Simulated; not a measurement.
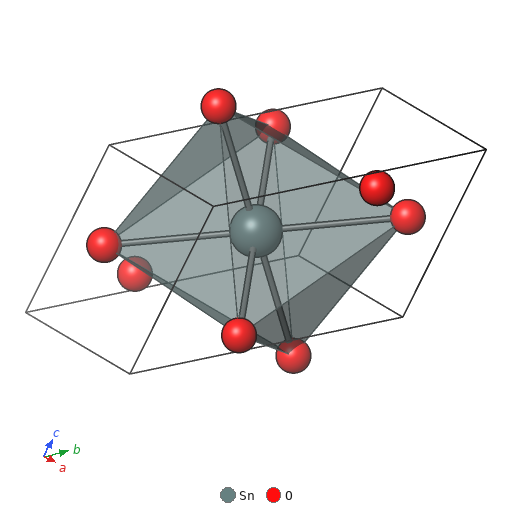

System: SnO₂, space group R-3m (No. 166). The picture shows the cell.

Starting cell:
```xyz
3
Lattice="1.6171 0.9336 4.8006 -1.6171 0.9336 4.8006 0.0000 -1.8673 4.8006" Properties=species:S:1:pos:R:3 pbc="T T T"
Sn    0.0000    0.0000    7.2009
O     0.0000    0.0000    3.4157
O     0.0000    0.0000   10.9861
```

How it was computed, with an electronic-structure code: all atoms of one element of a crystal moved along a line, all else fixed, by plane-wave density functional theory with PAW datasets, free energies less that of the undisturbed cell, pressure positive in compression; scalar-relativistic. Level: r2SCAN, no spin polarisation.

```json
{"setting": "wave cutoff", "value": "500 eV"}
{"setting": "k mesh", "value": "12×12×12"}
{"setting": "occupations", "value": "Gaussian"}
{"setting": "smearing width", "value": "0.05 eV"}
{"setting": "k shift", "value": "(0, 0, 0) (mesh steps)"}
{"setting": "start", "value": "as given"}
{"setting": "moved element", "value": "Sn"}
{"setting": "direction", "value": "(0, -0.8785, 0.4777) (Cartesian unit vector)"}
```

The points at displacement −0.225, −0.075, 0.15 and 0.3 follow from computed ones by symmetry.

Predict the energy change, force along the direction (sum over moved atoms), pressure and gap on the k mesh against displacement. The displacement takes the values −0.3000, −0.2250, −0.1500, −0.0750, 0.0000, 0.0750, 0.1125, 0.1500, 0.1875, 0.2250, 0.2625, 0.3000 Å.

The energy rises on both sides of the starting structure, which is therefore the lowest of these points. The energy change is 0.8048 eV/cell at displacement −0.3000 Å and 0.8048 eV/cell at 0.3000 Å; the lowest computed point is at displacement 0.0000 Å (0.0000 eV/cell), and no other minimum shows. The force along the direction (sum over moved atoms) falls from 6.5 eV/Å at displacement −0.3000 Å to −6.5 eV/Å at 0.3000 Å, and changes sign near 0.000 Å. The pressure goes from 2.079 GPa at displacement −0.3000 Å to 2.079 GPa at 0.3000 Å, not monotonically, with a low of −7.176 GPa at 0.0000 Å, and changes sign near −0.264 Å and 0.267 Å.

```
displacement (Å)  energy change (eV/cell)  force along the direction (sum over moved atoms) (eV/Å)  pressure (GPa)  gap on the k mesh (eV)
         -0.3000                   0.8048                                                      6.5           2.079                   2.239
         -0.2250                   0.4124                                                      4.1          -2.270                   2.325
         -0.1500                   0.1710                                                      2.4          -5.087                   2.386
         -0.0750                   0.0410                                                      1.1          -6.667                   2.424
          0.0000                   0.0000                                                      0.0          -7.176                   2.436
          0.0750                   0.0410                                                     -1.1          -6.667                   2.424
          0.1125                   0.0938                                                     -1.7          -6.019                   2.408
          0.1500                   0.1710                                                     -2.4          -5.087                   2.386
          0.1875                   0.2757                                                     -3.2          -3.849                   2.358
          0.2250                   0.4124                                                     -4.1          -2.270                   2.325
          0.2625                   0.5864                                                     -5.2          -0.310                   2.286
          0.3000                   0.8048                                                     -6.5           2.079                   2.239
```

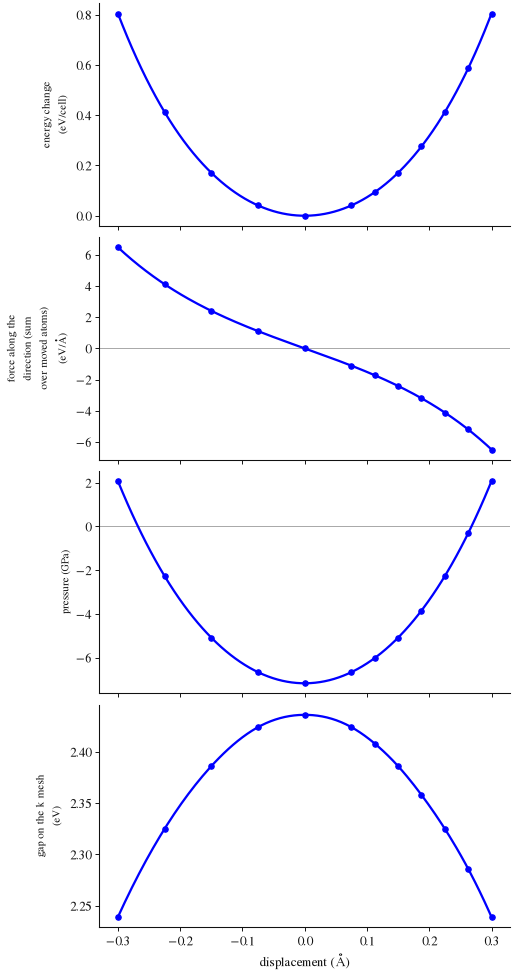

Limits of the calculation: reference crystal is not relaxed.

Timing: 8 of the runs behind this (r2SCAN single point; inputs of 3 atoms) needed 37 s to 2.1 min of wall time each (median 83 s), on one thread of Intel Xeon Platinum 8259CL (Skylake/Cascade Lake). Launch command: `dft run input.yaml --threads 1 --pin off --max-ram 2560MiB --backend cpu --events-out ev --progress --plain --runs-dir out`. The hosts were shared, so the times are rough. The program was a development build.
